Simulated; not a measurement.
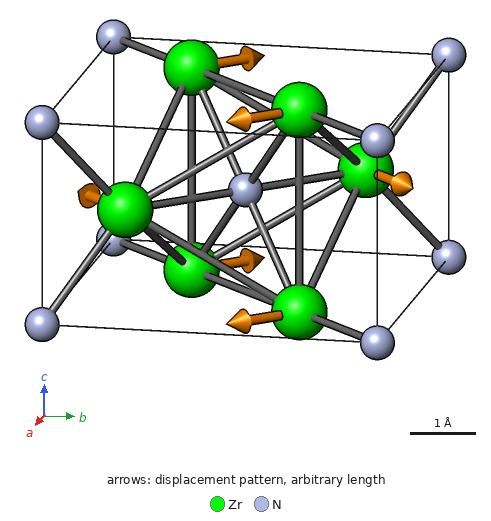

The lowest optical mode of solid Zr2N, space group P4₂/mnm (No. 136), at the zone centre. Displacements are drawn as orange arrows; their common scale and sign are arbitrary. The picture is a ball-and-stick view of the cell of the calculation, seen slightly off an axis.

These are results of an electronic-structure code, DFT LDA, scalar-relativistic, plane waves, PAW, not measurements. Set-up: plane-wave cutoff 420 eV; k-point mesh 8 × 8 × 12; occupations fermi dirac; smearing width 0.15 eV; no spin polarisation.

The frequencies depend somewhat on the k-mesh and the smearing.

Q: Is the structure stable against all modes at this point?

A: Yes: this softest mode has a real frequency, and so have all others here. That speaks for this wave vector alone: the rest of the zone isn't judged here. This is the B₁g mode at 1.41 THz, the lowest optical level, Raman-active by symmetry. The N atoms stay at rest; atoms of one kind move against one another, with no net shift of their sublattice; it mainly bends the Zr–Zr, N–Zr bonds.

The LDA phonon run behind this took 31 min of wall time on 4 threads of Intel Xeon at 2.5 GHz (Skylake/Cascade Lake), with a peak memory of 3.6 GiB. Launch command: `dft run input.yaml --threads 4 --pin off --max-ram 12288MiB --backend cpu --events-out ev --progress --plain --runs-dir out`. The host was shared, and the program was a development build.
